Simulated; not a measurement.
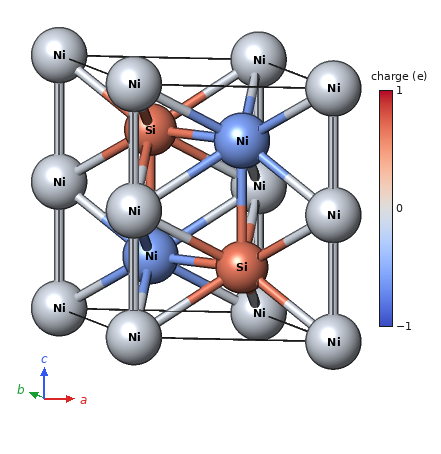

Shown here is a ball-and-stick view of the crystal, taken slightly off an axis. The lines enclose the simulation cell; boundary atoms appear with their images. The atoms of this SiNi₂ cell are coloured by their Bader charge.

The calculation used DFT PBEsol, scalar-relativistic, plane waves, PAW, with 420 eV cutoff, a 12×12×8 mesh of k-points, Gaussian smearing of 0.1 eV, no spin polarisation (a spin-restricted run, not always the ground state).

> What charges do the elements carry?

Most positive: Si; most negative: Ni. Charges: about Si +0.6 e; Ni -0.6 to -0.1 e.

Its origin is a structure as deposited in the Crystallography Open Database. Earlier steps of the study, as a rule a relaxation of our own, may have changed the cell and positions, so they can lie some per cent off the listed ones. It went into a calculation with the program.

Timing: a run of the PBEsol single point behind this (6 atoms in its input) took 1.9 min of wall time on one thread of Arm Neoverse V2, with a peak memory of 0.71 GiB. The host was shared, and the program was a development build.
